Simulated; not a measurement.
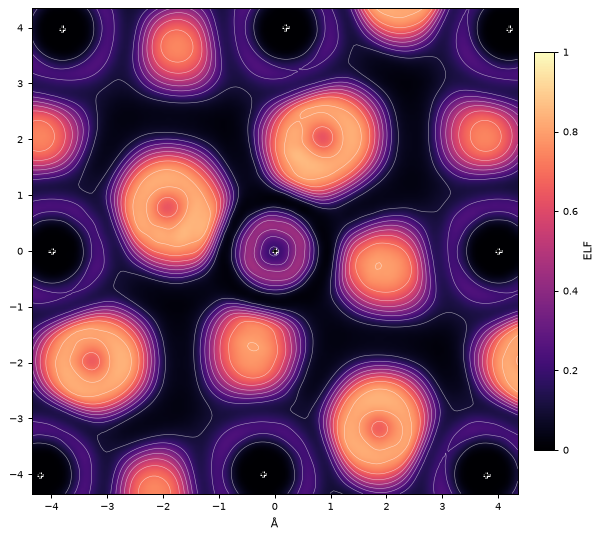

The electron localisation function on a plane through atoms (crosses mark nuclei in the plane).

All numbers below come from DFT PBEsol, scalar-relativistic, plane waves, PAW.

Candidates:
A. MgIn₁₅O₂₄ (cell with a defect), a = 8.00 Å, b = 8.00 Å, c = 8.00 Å, α = 87.11°, β = 87.11°, γ = 87.11°. Spin-polarised.
B. Si₁₅PC₁₆ (cell charge +1, with a compensating background) (cell with a defect), a = 7.55 Å, b = 7.55 Å, c = 7.55 Å, α = 109.47°, β = 109.47°, γ = 109.47°. 
C. CdIn₁₅O₂₄ (cell with a defect), a = 8.00 Å, b = 8.00 Å, c = 8.00 Å, α = 87.11°, β = 87.11°, γ = 87.11°. Spin-polarised.

Which system is this?

Candidate A: MgIn₁₅O₂₄ on the (001) plane of the calculation cell, which holds Mg and In.

Time and hardware: 3 timed runs behind this (PBEsol relaxation; inputs of 32 to 40 atoms) took 5.4 to 85 s of wall time each, on 8 threads of Arm Neoverse N1 or Arm Neoverse V1. The hosts were shared, and the program was a development build.
